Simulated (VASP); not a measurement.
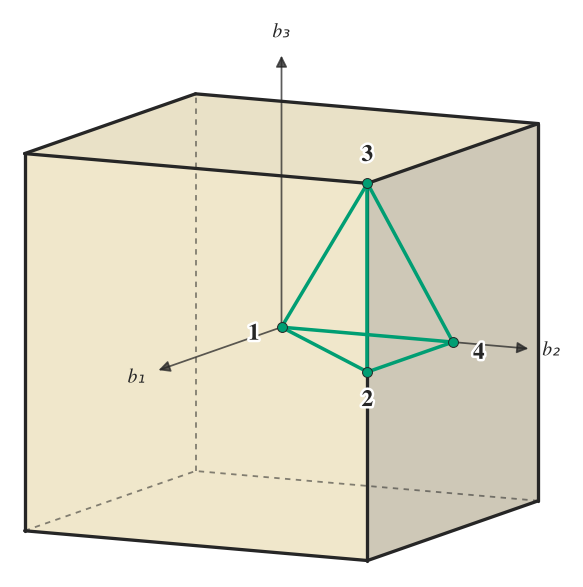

For SrTl, an entry of the Crystallography Open Database, as set up for an electronic-structure calculation: the first Brillouin zone of a simple cubic lattice (cP; extended symbol cP2) is drawn with its special points numbered. The drawing is computed from the coordinates (standard cell, symmetry found to 0.002 Å).

a = 4.032 Å, b = 4.032 Å, c = 4.032 Å, α = 90.00°, β = 90.00°, γ = 90.00°.

Labels and path follow the convention of Hinuma et al. (2017), as computed by seekpath; the arrows show the directions of the reciprocal primitive vectors b₁, b₂, b₃, in which coordinates are given.

Q: Give the label and coordinates of each numbered point.

A:
```tsv
no.	label	coordinates
1	Γ	(0, 0, 0)
2	M	(1/2, 1/2, 0)
3	R	(1/2, 1/2, 1/2)
4	X	(0, 1/2, 0)
```

The PBE single point behind this (2 atoms in its input) needed 15 s of wall time on one MPI rank of Intel Xeon Platinum 8488C (Sapphire Rapids). Launch command: `mpirun -np 1 vasp_std > vasp.out`. The host was shared with other jobs.
